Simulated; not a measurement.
## Geometry relaxation of C (part 2 of 2)

The same run, continued: C (slab, 6 atoms in the cell); DFT PBE, scalar-relativistic, plane waves, PAW, PAW set soft_1, no spin polarisation; cutoff 420 eV, 10×10×1 k-mesh, Gaussian smearing of 0.05 eV. The structure derives from an entry of the Crystallography Open Database. The input holds or restrains some coordinates.

Geometry of the input (Å; fractional positions):
```
2.5255  0.0000  0.0000
0.0000  2.5255  0.0000
0.0000  0.0000  18.4644
C  0.0000  0.5000  0.3791
C  0.0000  0.0000  0.4275
C  0.5000  0.0000  0.4758
C  0.5000  0.5000  0.5242
C  0.0000  0.5000  0.5725
C  0.0000  0.0000  0.6209
```

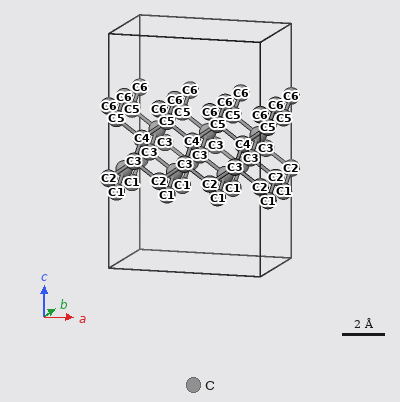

**Figure 1.** The geometry at step 2 of the log (ball-and-stick view of the 3 × 2 repeat of the cell, with the vacuum cut short, seen slightly off an axis; atoms are numbered from 1 in the order of the input).

### The program's output, continued
```
relax step   4: F+E_penalty+E_count = -1498.05125673 eV  Δ(F+E_penalty+E_count) = -1.000e-4 eV  max|allowed force component| = 9.114e-2 eV/Å  Δτ_max = 0.0090 Å  (6 SCF iters, accepted)
SCF iter   1: F=—  HF=-1498.051445 eV  |F-HF|=—  |Δ(HF+E_count)|=         —  Δρ=4.30e-4  dr2=1.50e-4  ethr=5.71e-6  p=0.008 e·Å  D=1.29e-2 V/Å  ΔV_dip=-0.24 eV  dr2_dipole=2.11e-5  V_vac-E_F(+/−)=7.26/7.50 eV  ⟨swp⟩=2.0  Hψ=1815  notcnv=0  defer=49
efield: sawtooth ramp at fractional position 0.9800 (handed on by an earlier solve), width 0.0400; the density the first Hamiltonian is built on has a dipole p = 0.008 e·Å; the dipole correction subtracts the counter field D = 1.29e-2 V/Å, which shifts the + side's vacuum level by -0.24 eV against the − side's; the planar-averaged density in the ramp window peaks in size at 1.4e-6 e/Å³
preconditioner: auto → LDOS  [metal: Δε(μ)=0.037 eV  Ē_g=14.176 eV  σ=0.050 eV  W_gap=0.39  n_scr=12 (ndim 8)  ℏωp=16.8 eV  f_vac=0.586  D(μ)=3.41/eV (n_scr^D=12)  β→1.0]
SCF iter   2: F=—  HF=-1498.051420 eV  |F-HF|=—  |Δ(HF+E_count)|=   2.49e-5  Δρ=1.08e-4  dr2=1.39e-5  ethr=6.26e-7  p=0.008 e·Å  D=1.29e-2 V/Å  ΔV_dip=-0.24 eV  dr2_dipole=5.89e-7  V_vac-E_F(+/−)=7.26/7.50 eV  ⟨swp⟩=2.6  Hψ=1469  notcnv=0  defer=49
SCF iter   3: F=—  HF=-1498.051448 eV  |F-HF|=—  |Δ(HF+E_count)|=   2.81e-5  Δρ=2.09e-5  dr2=7.12e-7  ethr=5.77e-8  p=0.008 e·Å  D=1.29e-2 V/Å  ΔV_dip=-0.24 eV  dr2_dipole=1.69e-7  V_vac-E_F(+/−)=7.26/7.50 eV  ⟨swp⟩=2.0  Hψ=982  notcnv=0  defer=49
SCF iter   4: F=—  HF=-1498.051448 eV  |F-HF|=—  |Δ(HF+E_count)|=   2.45e-7  Δρ=8.80e-6  dr2=2.83e-7  ethr=4.17e-10  p=0.008 e·Å  D=1.29e-2 V/Å  ΔV_dip=-0.24 eV  dr2_dipole=9.30e-8  V_vac-E_F(+/−)=7.26/7.50 eV  ⟨swp⟩=11.6  Hψ=3976  notcnv=0
SCF iter   5: F=-1498.051448 eV  HF=-1498.051448 eV  |F-HF|=3.64e-8  |Δ(HF+E_count)|=   4.56e-8  Δρ=3.64e-6  dr2=5.51e-8  ethr=4.17e-10  p=0.008 e·Å  D=1.29e-2 V/Å  ΔV_dip=-0.24 eV  dr2_dipole=2.03e-8  V_vac-E_F(+/−)=7.26/7.50 eV  ⟨swp⟩=5.3  Hψ=2875  notcnv=0
SCF 5 converged in 5 iterations: F = -1498.051448 eV  dr2 = 5.51e-8
relax step   5: F+E_penalty+E_count = -1498.05144799 eV  Δ(F+E_penalty+E_count) = -1.913e-4 eV  max|allowed force component| = 1.027e-3 eV/Å  Δτ_max = 0.0036 Å  (5 SCF iters, accepted)
```

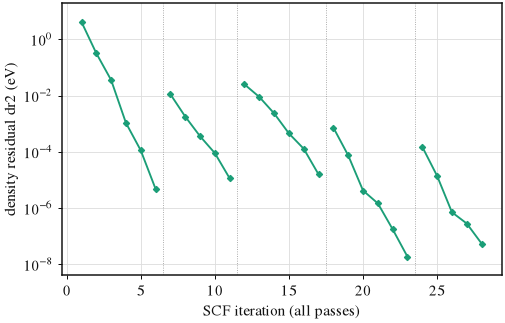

**Figure 2.** Convergence of the self-consistent field: density residual dr2 against the SCF iteration. The dotted lines part the SCF passes of the relaxation: geometry steps, rejected trials and re-solves on a re-selected basis. The 5 passes take 5 to 6 iterations each, 28 in all.

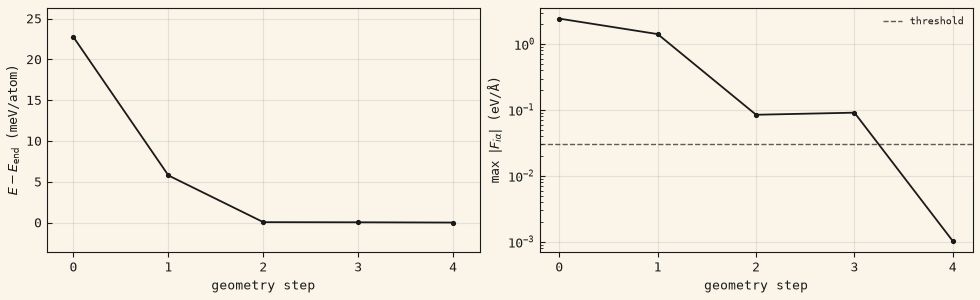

**Figure 3.** Progress of the restrained relaxation, step by step (the first geometry is step 0 here and step 1 in the log).

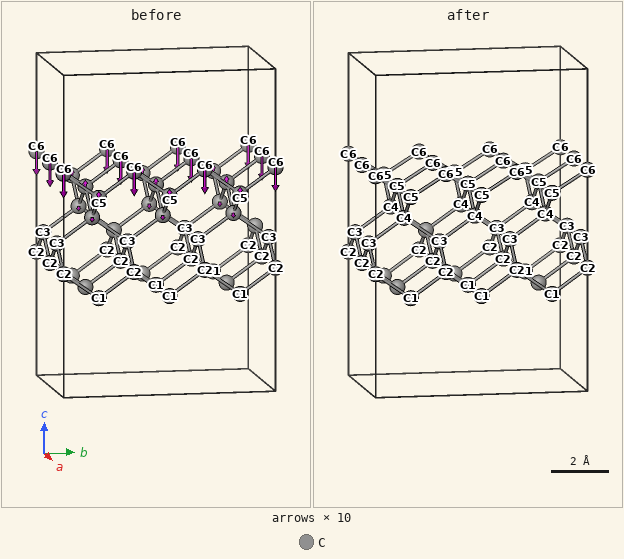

**Figure 4.** Before (left) and after (right) the restrained relaxation, at one scale (ball-and-stick view of the 2 × 3 repeat of the cell, with the vacuum cut short, seen slightly off an axis). The pink arrows give the displacements, magnified 10 times. C6 moves most: 0.089 Å. The cell doesn't change. Among the contacts that change: C5–C6 1.547 → 1.484 Å, C4–C5 1.547 → 1.573 Å, C3–C4 1.547 → 1.535 Å. Among the angles that change: C6–C5–C6 109.5° → 116.6°, C5–C4–C5 109.5° → 106.8°. The energy falls by 22.7 meV per atom in 4 geometry steps. Largest force component left free by the constraints: 2.4 eV/Å at the start, 0.001 eV/Å at the end. (Atoms are counted from 1 in the order of the input.)

```
SCF converged after 5 iterations
Free energy (F): -1498.051448 eV
Harris-Foulkes:  -1498.051448 eV  (|F-HF|=3.64e-8)
Internal energy: -1498.047164 eV  (E = F + TS)
E sigma→0 (E₀):  -1498.049306 eV
Entropy (-TS):   -0.004284 eV (-0.714 meV/atom)
Fermi energy:    -1.368875 eV
Dipole field:    D = 0.012624 V/Å  (p = 0.008216 e·Å, saw-weighted, corrected)
Work function:   Φ+ = 7.2646 eV   Φ− = 7.4976 eV
Levels:          The Fermi level and band energies are counted from a zero that moves with the ramp; work functions are not
--- Per-component energies (eV) ---
  E_band       = -225.682050
  E_kinetic    = 516.260621
  E_local      = -12942.367130  (includes V_loc(G=0)·N_el)
  E_nonlocal   = 140.117173
  E_hartree    = 6223.746590
  E_xc         = -278.519025
  E_vxc        = -343.082350  (∫ρ·V_xc dr)
  E_paw        = -598.074548  (= ΣΔE_a)
  E_vpaw       = -44.112443  (= ΣTr[D̂ρ^β])
  E_aug_tail   = 0.000115  (compensation charges beyond the density's cutoff)
  E_efield     = 0.000052  (sawtooth field / dipole correction)
  E_vefield    = 0.004343  (∫n·V_field dr)
  E_ewald      = 5440.788988
  E_smearing   = -0.004284  (= −TS)
  E_closure    = -0.000000  (closes the sum)
  Σ components = -1498.051448   (vs F -1498.051448, Δ=0.00e0)
--- Forces (eV/Å), atoms counted from 1 ---
  atom   1  C      0.00000000     0.00000000     2.25974578
  atom   2  C      0.00000000     0.00000000    -2.61418739
  atom   3  C      0.00000000     0.00000000     0.35388536
  atom   4  C      0.00000000     0.00000000     0.00056412
  atom   5  C      0.00000000     0.00000000     0.00102650
  atom   6  C      0.00000000     0.00000000    -0.00094728
  max |Σ_I F_I| component: 8.71e-5 eV/Å
--- Band table (eV; the first three rows and the last of 36) ---
  k-point 0: bands = ["-22.0598", "-19.4036", "-15.5027", "-10.7830", "-7.2668", "-6.8385", "-6.1608", "-5.2133", "-4.2887", "-2.6749", "-2.1772", "-0.9631", "1.3307", "3.2837", "3.4490", "3.4804", "4.8946", "5.6213"]
  k-point 1: bands = ["-21.8783", "-19.2315", "-15.3343", "-10.8038", "-8.0613", "-6.6949", "-6.6776", "-5.5640", "-4.2000", "-3.5760", "-2.0263", "-1.0257", "1.4739", "3.3904", "3.8129", "4.1386", "5.6100", "5.7946"]
  k-point 2: bands = ["-21.3368", "-18.7226", "-14.8309", "-11.4696", "-9.0694", "-8.4989", "-6.2792", "-5.7135", "-5.1931", "-3.9755", "-1.8574", "-1.6081", "1.8710", "3.1430", "4.5694", "5.5178", "5.9845", "6.5356"]
  k-point 35: bands = ["-13.9159", "-13.8319", "-13.8100", "-13.5141", "-12.4448", "-11.7167", "-8.8487", "-8.8234", "-8.1988", "-7.9485", "-3.1194", "-2.8189", "-1.5631", "-1.5360", "5.8833", "5.8892", "6.3639", "6.4429"]
--- Relaxed structure (5 steps of the walk, 5 accepted, 0 SCFs on fresh bases) ---
  F+E_penalty+E_count = -1498.05144799 eV   max|allowed force component| = 1.027e-3 eV/Å
  atoms:
    - { symbol: C, position: [0.0, 0.5, 0.37910717129999993] }
    - { symbol: C, position: [0.0, 0.0, 0.4274643027999999] }
    - { symbol: C, position: [0.5, 0.0, 0.47582143429999996] }
    - { symbol: C, position: [0.5, 0.5, 0.5231126054535906] }
    - { symbol: C, position: [0.0, 0.5, 0.5738717647327256] }
    - { symbol: C, position: [0.0, 0.0, 0.6160758724592842] }
```

### Trajectory as extended XYZ (Å, eV, eV/Å), 5 frames, from step=1 to step=5
```
6
Lattice="2.5255 0.0000 0.0000 0.0000 2.5255 0.0000 0.0000 0.0000 18.4644" Properties=species:S:1:pos:R:3:forces:R:3 step=1 energy=-1497.91514
C     0.0000    1.2627    7.0000    0.0000   0.0000   2.2759
C     0.0000    0.0000    7.8929    0.0000   0.0000  -2.4338
C     1.2627    0.0000    8.7858    0.0000   0.0000   0.4682
C     1.2627    1.2627    9.6787    0.0000   0.0000  -0.4682
C     0.0000    1.2627   10.5715    0.0000   0.0000   2.4338
C     0.0000    0.0000   11.4644    0.0000   0.0000  -2.2759
6
Lattice="2.5255 0.0000 0.0000 0.0000 2.5255 0.0000 0.0000 0.0000 18.4644" Properties=species:S:1:pos:R:3:forces:R:3 step=2 energy=-1498.01680
C     0.0000    1.2627    7.0000    0.0000   0.0000   2.2553
C     0.0000    0.0000    7.8929    0.0000   0.0000  -2.4875
C     1.2627    0.0000    8.7858    0.0000   0.0000   0.3566
C     1.2627    1.2627    9.6710    0.0000   0.0000  -0.5619
C     0.0000    1.2627   10.5722    0.0000   0.0000   1.4171
C     0.0000    0.0000   11.4054    0.0000   0.0000  -0.9786
6
Lattice="2.5255 0.0000 0.0000 0.0000 2.5255 0.0000 0.0000 0.0000 18.4644" Properties=species:S:1:pos:R:3:forces:R:3 step=3 energy=-1498.05116
C     0.0000    1.2627    7.0000    0.0000   0.0000   2.2613
C     0.0000    0.0000    7.8929    0.0000   0.0000  -2.5860
C     1.2627    0.0000    8.7858    0.0000   0.0000   0.4433
C     1.2627    1.2627    9.6630    0.0000   0.0000  -0.0847
C     0.0000    1.2627   10.5998    0.0000   0.0000   0.0105
C     0.0000    0.0000   11.3810    0.0000   0.0000  -0.0439
6
Lattice="2.5255 0.0000 0.0000 0.0000 2.5255 0.0000 0.0000 0.0000 18.4644" Properties=species:S:1:pos:R:3:forces:R:3 step=4 energy=-1498.05126
C     0.0000    1.2627    7.0000    0.0000   0.0000   2.2586
C     0.0000    0.0000    7.8929    0.0000   0.0000  -2.6404
C     1.2627    0.0000    8.7858    0.0000   0.0000   0.2747
C     1.2627    1.2627    9.6554    0.0000   0.0000   0.0911
C     0.0000    1.2627   10.5931    0.0000   0.0000   0.0088
C     0.0000    0.0000   11.3720    0.0000   0.0000   0.0072
6
Lattice="2.5255 0.0000 0.0000 0.0000 2.5255 0.0000 0.0000 0.0000 18.4644" Properties=species:S:1:pos:R:3:forces:R:3 step=5 energy=-1498.05145
C     0.0000    1.2627    7.0000    0.0000   0.0000   2.2597
C     0.0000    0.0000    7.8929    0.0000   0.0000  -2.6142
C     1.2627    0.0000    8.7858    0.0000   0.0000   0.3539
C     1.2627    1.2627    9.6590    0.0000   0.0000   0.0006
C     0.0000    1.2627   10.5962    0.0000   0.0000   0.0010
C     0.0000    0.0000   11.3755    0.0000   0.0000  -0.0009
```

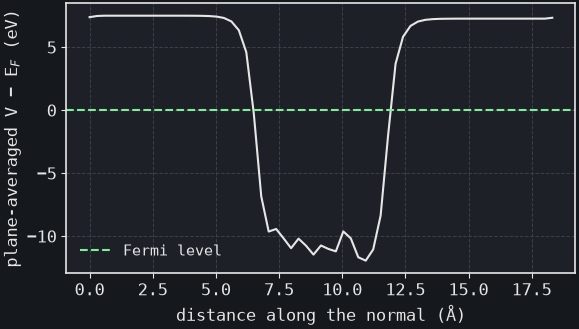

**Figure 5.** Plane average of the electrostatic potential energy of an electron across the cell, from the Fermi level. The vacuum level lies 7.26 eV above the Fermi level on the upper side and 7.50 eV on the lower.

### Results in brief

| quantity | value |
| --- | --- |
| outcome | converged under the restraints of the input |
| electrons treated | 24 |
| free energy | −1498.0514 eV |
| work function, top face | 7.26 eV |
| work function, bottom face | 7.50 eV |
| Fermi energy | −1.369 eV |
| gap on the k-point mesh | none (metallic) |
| final volume | 117.77 Å³ |
| work function (upper face) | 7.26 eV |
| largest force (length of the vector) at the end, held atoms and coordinates included | 2.614 eV/Å |
| wall time | 44 s (CPU time 85 s) |
| peak memory | 0.34 GiB |
